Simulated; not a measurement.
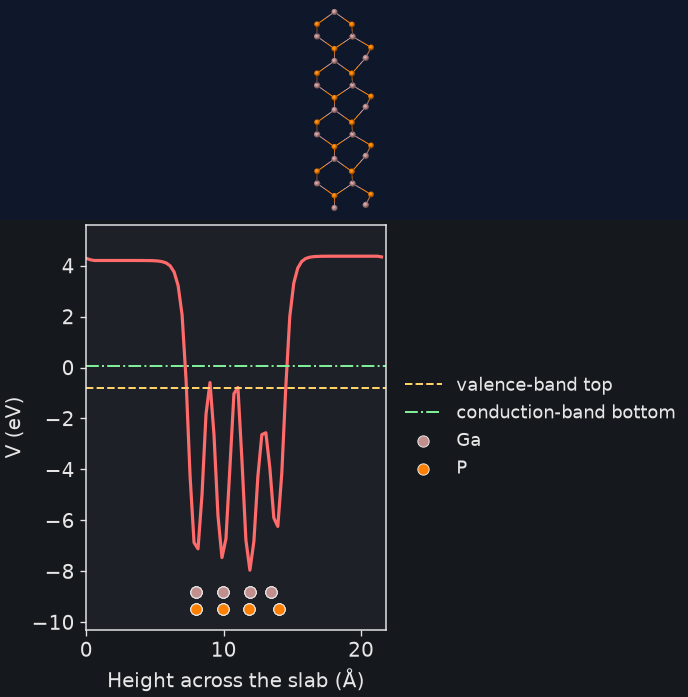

Write a caption with the findings.

Plane-averaged electrostatic potential energy of an electron across the slab; circles at the bottom mark the heights of the atoms (positions after relaxation). The structure is drawn too. System: a (110) slab cut from GaP (F-43m), ended by GaP planes, 32 atoms in the cell. Computed with an electronic-structure code: DFT PBE+D3(BJ), scalar-relativistic, plane waves, PAW, no spin polarisation, 2×2×1 k mesh, 420 eV cutoff, Gaussian smearing of 0.05 eV.

From the vacuum level at the right face the ionisation potential is 5.17 eV and the electron affinity 4.30 eV; at the left face they are 5.01 and 4.13 eV. The slab's gap, their difference before rounding, is 0.88 eV. The vacuum levels differ by 0.17 eV, so the slab carries a dipole along its normal. Atoms held fixed in the relaxation can make the faces differ, or add to their difference. The outermost atoms are 6.0 Å apart, which leaves 15.8 Å of vacuum in a cell 21.8 Å high.

Time and hardware: a run of the PBE+D3(BJ) relaxation behind this (32 atoms in its input) took 62 s (wall time) on 4 threads of AMD EPYC 9R45 (Zen 5), with a peak memory of 5.9 GiB. The host was shared, so the time is rough. The program was a development build.
